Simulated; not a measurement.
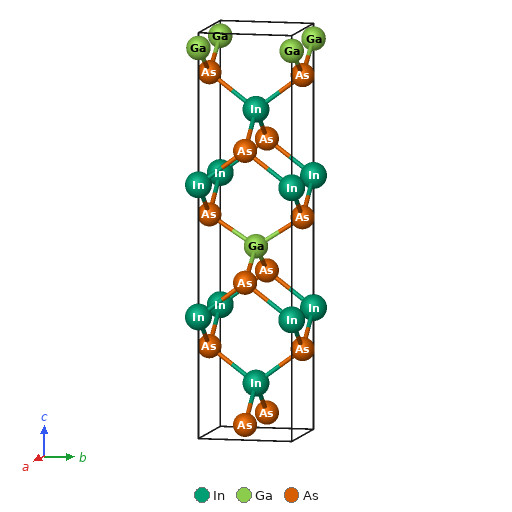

System: In₂GaAs₃, space group I-4m2 (No. 119). The picture shows the cell.

Starting cell:
```
CELL_PARAMETERS angstrom
-4.20646 0.00000 0.00000
0.00000 -4.20646 0.00000
0.00000 0.00000 17.98199
ATOMIC_POSITIONS crystal
In 0.50000 0.50000 0.79977
In 0.00000 0.00000 0.29977
In 0.50000 0.50000 0.12533
In 0.00000 0.00000 0.62533
Ga 0.50000 0.50000 0.46255
Ga 0.00000 0.00000 0.96255
As 0.00000 0.50000 0.71255
As 0.50000 0.00000 0.21255
As 0.50000 0.00000 0.53747
As 0.00000 0.50000 0.03747
As 0.50000 0.00000 0.88763
As 0.00000 0.50000 0.38763
```

Computed with an electronic-structure code: rigid slide of a crystal across a plane by tilting cell vector c, one fault a cell, unrelaxed, by plane-wave density functional theory with PAW datasets, free energies less that of the undisturbed cell; scalar-relativistic. Level: r2SCAN, no spin polarisation.

```
          setting                                       value
      wave cutoff                                      500 eV
           k mesh                                       8×8×2
      occupations                                    Gaussian
   smearing width                                     0.03 eV
          k shift                      (0, 0, 0) (mesh steps)
            start                                     relaxed
height of the cut               0 (fraction of cell vector c)
      slip vector  (1, 0) (multiples of cell vectors a and b)
```

The points at slip 0.6 and 0.8 follow from computed ones by symmetry.

Predict the fault energy, shear traction and gap on the k mesh against slip. The slip takes the values 0.0, 0.1, 0.2, 0.3, 0.4, 0.6, 0.8.

The highest fault energy among the points, a lower bound to the barrier to rigid slip along this vector, is 1970 mJ/m² at slip 0.4; no local minimum, hence no metastable fault, shows among the points. The shear traction goes from 0.00 GPa at slip 0.0 to −13.35 GPa at 0.8, not monotonically, with a high of 18.56 GPa at 0.3 and a low of −13.75 GPa at 0.6. The gap on the k mesh is zero at slip 0.4 and 0.6 and open elsewhere, at most 0.213 eV at 0.1.

```csv
slip (fraction of the slip vector),fault energy (mJ/m²),shear traction (GPa),gap on the k mesh (eV)
0.0,0.0,0.00,0.195
0.1,126.6,6.20,0.213
0.2,537.1,13.35,0.174
0.3,1223.6,18.56,0.009
0.4,1970.8,13.75,0.000
0.6,1970.8,-13.75,0.000
0.8,537.1,-13.35,0.174
```

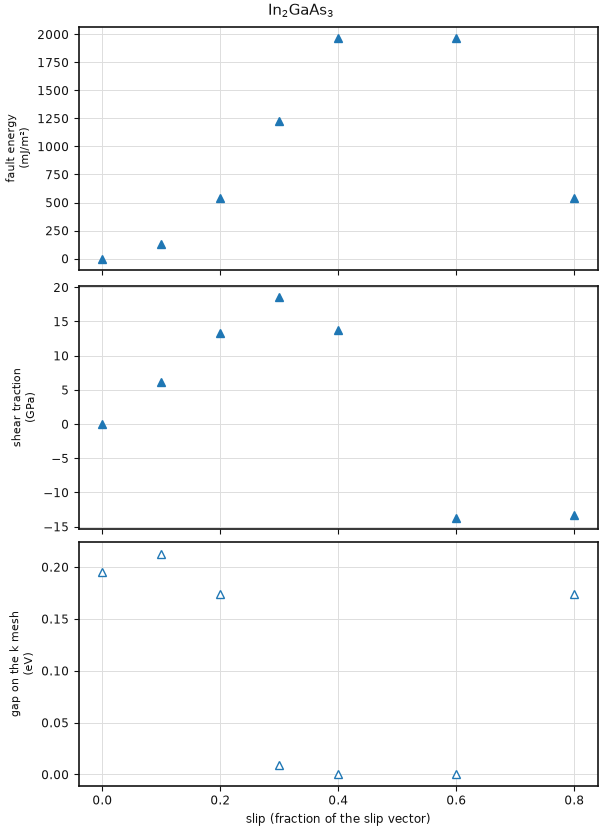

Caveats: narrow smearing for a metal.

Time and hardware: 5 of the runs behind this (r2SCAN single point; inputs of 12 atoms) took 27 to 67 s of wall time each (median 50 s), on 2 threads of AMD EPYC 9R45 (Zen 5). Launch command: `dft run input.yaml --threads 2 --pin off --max-ram 5120MiB --backend cpu --events-out ev --progress --plain --runs-dir out`. The hosts were shared with other jobs. The program was a development build.
